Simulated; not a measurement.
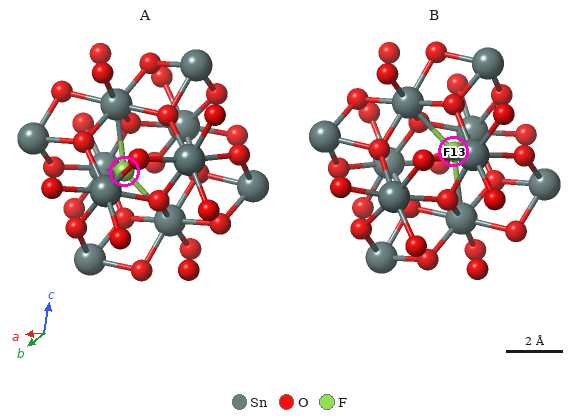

The two relaxed end points of a path for a defect cell of composition Sn4O8F (cell charge −1) (13 atoms in the cell). The picture is a ball-and-stick view of the atoms within 5.0 Å of the middle of the path, seen from a free direction. The moving atom is ringed, with any periodic copies. Bonds to atoms that aren't drawn are left out.

These are results of DFT PBE, scalar-relativistic, plane waves, PAW, not measurements.

The input:
```yaml
crystal:
  lattice:
    - [-4.8265176369, 0.0, 3.238166658]
    - [4.8265176369, 0.0, 3.238166658]
    - [0.0, 4.8283676022, -3.238166658]
  atoms:
    - { symbol: Sn, position: [0.2515779048, 0.7503862703, 0.5185448229] }
    - { symbol: Sn, position: [0.7181784517, 0.2469108349, 0.4814236226] }
    - { symbol: Sn, position: [-0.000296443, 0.0320037852, 0.0153377019] }
    - { symbol: Sn, position: [0.5032061459, 0.498359533, -0.0144631478] }
    - { symbol: O, position: [-0.0657214792, 0.3281321751, 0.2630117425] }
    - { symbol: O, position: [0.4928642219, 0.7961412005, 0.3135201094] }
    - { symbol: O, position: [0.9538304468, 0.7812498062, 0.2107704566] }
    - { symbol: O, position: [0.4217247795, 0.1982780127, 0.1199046699] }
    - { symbol: O, position: [0.5647683144, 0.8143775741, 0.8788394972] }
    - { symbol: O, position: [0.0568753816, 0.2572287111, 0.7896232814] }
    - { symbol: O, position: [0.9687295974, 0.6930347911, 0.6864798906] }
    - { symbol: O, position: [0.550334405, 0.1852902489, 0.7360122596] }
    - { symbol: F, position: [0.3671223494, 0.3813340442, 0.4984195363] }
total_charge: -1
basis:
  ecutwfc: 420
  xc_grid: 2
kpoints:
  mp_grid: { grid: [3, 3, 3], shift: [0.0, 0.0, 0.0] }
hamiltonian:
  xc: pbe
scf:
  occupations: { method: gaussian, width: 0.02 }
output:
  forces: true
neb:
  images: 5
  f_tol: 0.05
  max_iterations: 70
  order_check: false
  final_atoms:
    - { symbol: Sn, position: [0.2484220952, 0.7496137297, 0.4814551771] }
    - { symbol: Sn, position: [0.7818215483, 0.2530891651, 0.5185763774] }
    - { symbol: Sn, position: [-0.0032061459, 0.001640467, 0.0144631478] }
    - { symbol: Sn, position: [0.500296443, 0.4679962148, -0.0153377019] }
    - { symbol: O, position: [-0.050334405, 0.3147097511, 0.2639877404] }
    - { symbol: O, position: [0.5312704026, 0.8069652089, 0.3135201094] }
    - { symbol: O, position: [0.9352316856, 0.6856224259, 0.1211605028] }
    - { symbol: O, position: [0.4431246184, 0.2427712889, 0.2103767186] }
    - { symbol: O, position: [0.5461695532, 0.7187501938, 0.7892295434] }
    - { symbol: O, position: [0.0782752205, 0.3017219873, 0.8800953301] }
    - { symbol: O, position: [1.0071357781, 0.7038587995, 0.6864798906] }
    - { symbol: O, position: [0.5657214792, 0.1718678249, 0.7369882575] }
    - { symbol: F, position: [0.1328776506, 0.1186659558, 0.5015804637] }
```

Run as
```bash
dft run input.yaml --threads 4 --pin off --max-ram 8192MiB --backend cpu --events-out ev --progress --plain --runs-dir out
```

Predict the minimum-energy path and its barrier.

The two ends have the same energy, and the highest point, image 3, lies 0.099 eV above the start. The F atom travels furthest, 1.63 Å from end to end, along [−1 −1 0], on a straight line. At the highest image its nearest neighbour (O) is 2.26 Å away, against 2.30 Å at the start, and the surrounding atoms stand up to 0.12 Å off the mean of their end positions. The band is converged.

Energies of the converged images:

```tsv
image	path (Å)	E (eV)
0	0.00	0.000
1	0.34	0.027
2	0.69	0.076
3	1.03	0.099
4	1.38	0.076
5	1.72	0.027
6	2.06	0.000
```

The geometry at the top of the path:

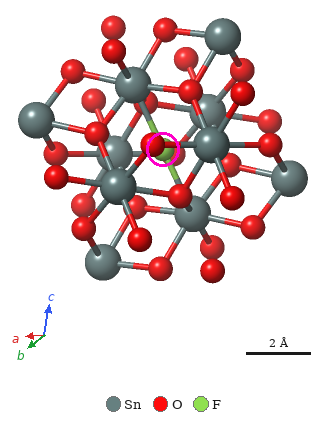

Limits of the set-up: the periodic images lie only 5.8 Å apart, so the values are limited by the cell's size; the cell is charged, on a uniform background, and energies carry no finite-size correction.

Run time: a run of the PBE path search behind this (13 atoms in its input) needed 3.1 min (wall time) on 4 threads of Arm Neoverse V1, with a peak memory of 1.1 GiB. The host was shared, and the program was a development build.
